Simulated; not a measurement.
System: ZrSiO₄, space group I4_1/amd (No. 141).

Starting cell:
```cif
data_structure
_symmetry_space_group_name_H-M 'P 1'
_symmetry_Int_Tables_number 1
_cell_length_a 5.5473
_cell_length_b 5.5473
_cell_length_c 5.5473
_cell_angle_alpha 106.901
_cell_angle_beta 106.901
_cell_angle_gamma 114.744
_cell_volume 130.56
loop_
_atom_site_label
_atom_site_type_symbol
_atom_site_fract_x
_atom_site_fract_y
_atom_site_fract_z
_atom_site_occupancy
Zr1 Zr 0.00000 0.00000 0.00000 1
Zr2 Zr 0.75000 0.25000 0.50000 1
Si1 Si 0.50000 0.50000 0.00000 1
Si2 Si 0.25000 0.75000 0.50000 1
O1 O 0.67970 0.49580 0.81610 1
O2 O 0.24580 0.92970 0.31610 1
O3 O 0.67970 0.86360 0.18390 1
O4 O 0.61360 0.92970 0.68390 1
O5 O 0.07030 0.38640 0.31610 1
O6 O 0.50420 0.32030 0.18390 1
O7 O 0.07030 0.75420 0.68390 1
O8 O 0.13640 0.32030 0.81610 1
```

Method: all-electron LAPW DFT, no spin polarisation; energies at scaled volumes of the given cell, shape and fractions fixed, counted from the fit's minimum, third-order Birch-Murnaghan fit. Level: PBE.

- k mesh: 6×6×6
- occupations: Fermi–Dirac
- smearing width: 0.05 eV
- potentials: all electron LAPW, scalar relativistic
- program settings: basis error eV/atom 0.001

What does the calculation give for the energy and pressure against volume? The volume takes the values 10.23, 10.45, 10.66, 10.88, 11.10, 11.32, 11.53 Å³/atom.

A third-order Birch–Murnaghan fit gives V0 = 11.19 Å³/atom, B0 = 225 GPa and B′ = 4.2. The energy is 67.60 meV/atom at volume 10.23 Å³/atom and 7.10 meV/atom at 11.53 Å³/atom; the lowest computed point is at volume 11.10 Å³/atom (0.52 meV/atom). The pressure falls from 24.37 GPa at volume 10.23 Å³/atom to −6.41 GPa at 11.53 Å³/atom, and changes sign near 11.19 Å³/atom.

| volume (Å³/atom) | energy (meV/atom) | pressure (GPa) |
| --- | --- | --- |
| 10.23 | 67.60 | 24.37 |
| 10.45 | 39.01 | 17.86 |
| 10.66 | 18.81 | 11.97 |
| 10.88 | 6.23 | 6.65 |
| 11.10 | 0.52 | 1.85 |
| 11.32 | 1.00 | −2.49 |
| 11.53 | 7.10 | −6.41 |

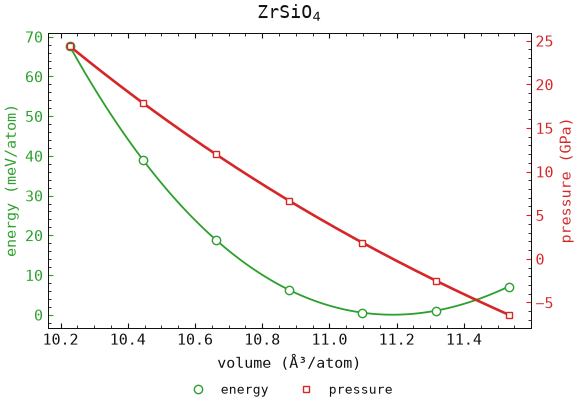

Limits of the calculation: the atomic fractions, and in a volume scan the shape, are frozen while scaling, which makes layered, chain and framework solids too stiff.

The PBE equation of state behind this (12 atoms in its input) needed 8.6 min of wall time on 8 threads of Intel Xeon at 2.5 GHz (Skylake/Cascade Lake). The host was shared, so the time is rough. The program was a development build.
